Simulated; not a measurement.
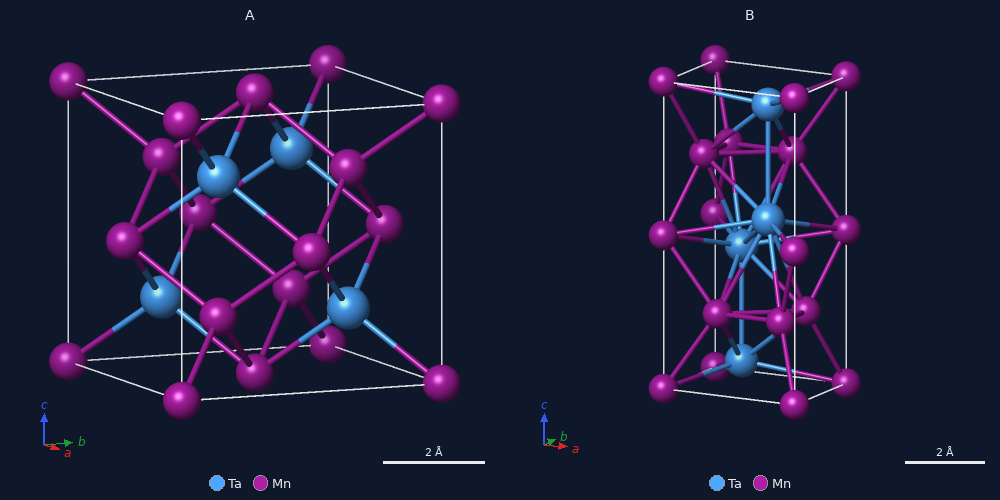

Two structures of TaMn₂, each relaxed to rest (conventional cells in solid outline, small ones repeated, not to one scale). Method: DFT PBE, scalar-relativistic, plane waves, PAW, without spin polarisation (spin-restricted runs, not always the ground states).

Identify the two structures.

A: 12 atoms a cell on a face-centred cubic lattice, F-43m. B: 12 atoms a cell on a primitive hexagonal lattice, P6_3/mmc.

Which is the more stable form at this level of theory?

B is lower, by 799 meV/atom at this level of theory (energies at zero smearing). Volumes: A 15.2, B 13.1 Å³/atom.

One or both may be structure types tried for this composition rather than known phases.

Run times: of two timed runs behind this (PBE cell relaxation), the shorter needed 8.5 s of wall time and the longer 2.4 min, on 4 threads of Arm Neoverse V1 or Intel Xeon at 2.7 GHz. Shared hosts; development build.
